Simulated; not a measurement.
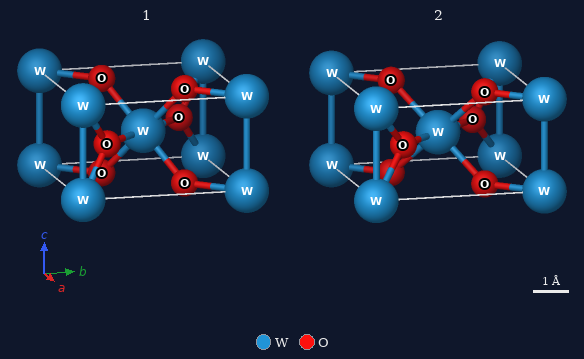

Two geometries of crystalline WO2 (set up in P4_2/mnm), drawn at one scale. One is the start of a relaxation, the other its converged end. The picture is a ball-and-stick view of the cell of the calculation, seen slightly off an axis.

All numbers below come from DFT PBE, scalar-relativistic, plane waves, PAW. (plane-wave cutoff 350 eV; k-point mesh 8 × 8 × 12; occupations gaussian; smearing width 0.1 eV; no spin polarisation; cell and atoms relaxed; force threshold 0.01 eV/Å; at most 60 steps)

Q: Which of the two is the end point?

A: Structure 2 is the relaxed one. Case: relaxed ecut: 350 eV. The largest moves relative to the cell, 0.14 Å, are those of O atoms. W stays in place. The drawn cell changes as follows: a = b 4.860 → 4.994 Å (+2.8 %), c 2.770 → 2.705 Å (−2.3 %); the volume changes by +3.1 %. Among the contacts that change: O–W 1.951 → 2.058 Å, O–W 2.062 → 1.980 Å, W–W 2.770 → 2.705 Å. Among the angles between lasting bonds that change: W–O–W 90.4° → 82.2°, W–O–W 134.8° → 138.9°. The space group stays P4_2/mnm (No. 136). After 8 accepted moves (11 points after the start) the energy has fallen by 177 meV per atom. Largest force component: 2.6 eV/Å at the start, 0.00061 eV/Å at the end. Pressure: 20.62 GPa at the start and 0.00 GPa at the end. The SCF was repeated 3 times at an unchanged geometry on a basis and grid sized afresh for the cell, which shifted the energy by 17.1 meV per atom at most.

Limits of the set-up: the cutoff lies below the recommended one.

Timing: the PBE cell relaxation behind this (6 atoms in its input) took 1.8 min (wall time) on one thread of Intel Xeon Platinum 8259CL (Skylake/Cascade Lake), with a peak memory of 0.49 GiB. Launch command: `dft run input.yaml --threads 1 --pin off --max-ram 2560MiB --backend cpu --events-out ev --progress --plain --runs-dir out`. The host was shared, so the time is rough. The program was a development build.
